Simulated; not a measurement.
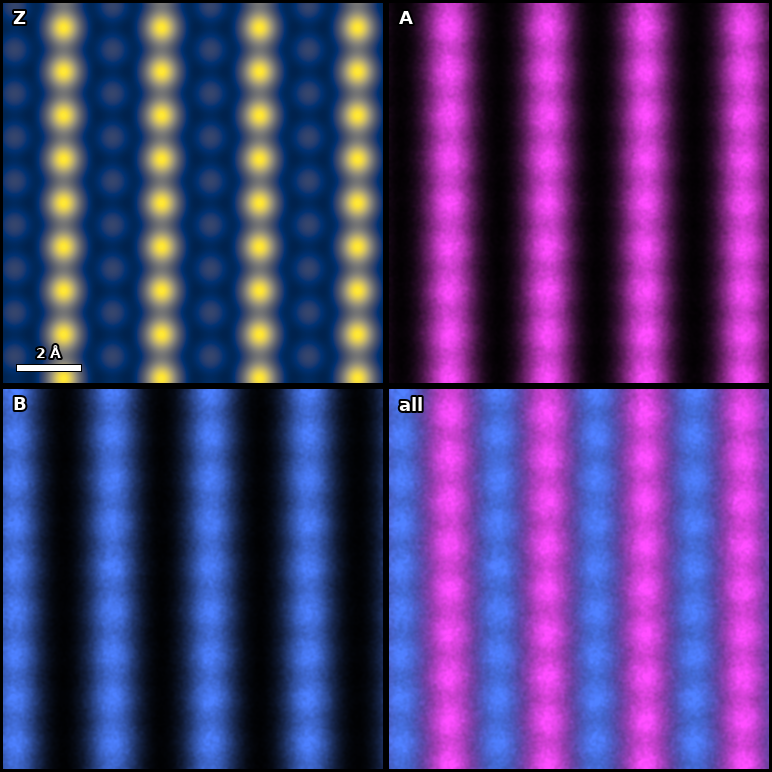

TiRh (Pm-3m, No. 221) along [210]. Panel Z: Simulation: incoherent imaging, intensity Z^1.7 per atom, probe width 1.00 Å, thin sample. The other panels are simulated element maps (the number of atoms of one element along the beam, blurred by 1.3 Å, with counting noise; each on its own scale, no channelling); the last overlays them. Structure: the end point of a relaxation at a target pressure of 3 GPa with DFT PBE, scalar-relativistic, plane waves, PAW.

```xyz
2
Lattice="3.0939 0.0000 0.0000 0.0000 3.0939 0.0000 0.0000 0.0000 3.0939" Properties=species:S:1:pos:R:3 pbc="T T T"
Ti    1.5469    1.5469    1.5469
Rh    0.0000    0.0000    0.0000
```

Which element does each lettered map show?

Answer. A: Rh, B: Ti. The projected cell (1.38 × 3.09 Å, 90°) holds 2 columns: 1 of Ti and 1 of Rh. No column is shared by two of the mapped elements.

Timing: the run behind this (2 atoms in its input) took 18 s on one thread (processor not recorded). The program was a development build.
